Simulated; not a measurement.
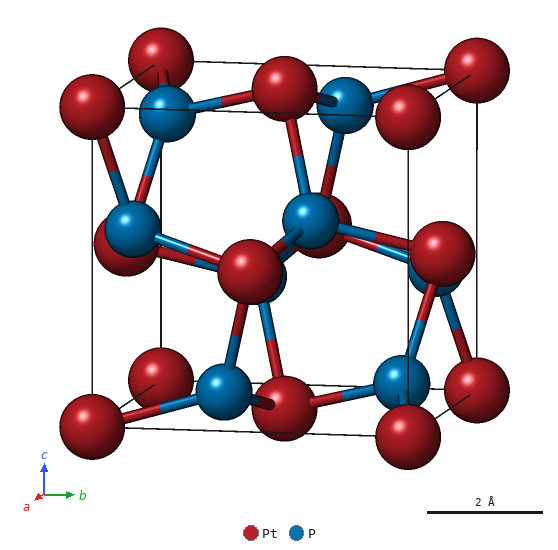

Drawn in the ball-and-stick manner and seen slightly off an axis. Atoms at the boundary of the conventional unit cell (the box) are drawn once for each face, edge or corner they touch. Cell: a = 5.63 Å, b = 5.63 Å, c = 5.63 Å, α = 90.00°, β = 90.00°, γ = 90.00°.

The picture shows a structure as deposited in the Crystallography Open Database, scaled to 96.4 % of the listed volume; the geometry isn't optimised. The program was used for an electronic-structure calculation on it.

Question: In words:

Answer: Formula: P₂Pt. The symmetry is that of Pa-3 (No. 205), on a primitive cubic lattice. It adopts the structure known as pyrite. The cell has 12 atoms, namely 8 P, 4 Pt. The Pt atoms are each bonded to six P in an octahedral arrangement at about 2.4 Å. P is surrounded by three Pt and one P in a distorted tetrahedral arrangement (about 2.4 Å to Pt, 2.1 Å to P). The bonds build a three-dimensional framework.

Method used: unnamed code, DFT, PAW plane waves, r2SCAN. It ran with plane waves up to 500 eV, a 6×6×6 k-point grid, cold smearing of 0.044 eV, no spin polarisation.

Question: What is the electronic character?

Answer: A semiconductor at this level, with a gap of 1.72 eV on the k-mesh.

Question: How are the electrons shared out in a Bader analysis?

Answer: P +0.10 e; Pt -0.21 e.

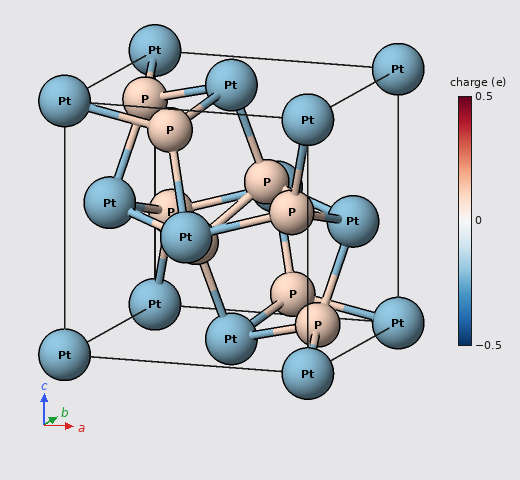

The atoms coloured by those charges. The run's cell of 12 atoms is drawn.

Question: Is this an equilibrium geometry for the method given?

Answer: No. The largest force is 1.52 eV/Å, on P. The pressure is 12.6 GPa, so the cell would expand.

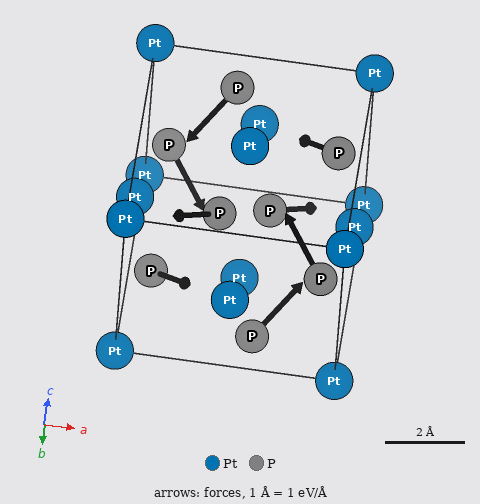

The forces as arrows. The run's cell of 12 atoms is drawn.

The run behind this (12 atoms in its input) took 2.5 min (wall time) on one thread of AMD EPYC 9R14 (Zen 4), with a peak memory of 1.1 GiB. Command: `dft run input.yaml --threads 1 --pin off --max-ram 2560MiB --backend cpu --events-out ev --progress --plain --runs-dir out`. The host was shared, and the program was a development build.
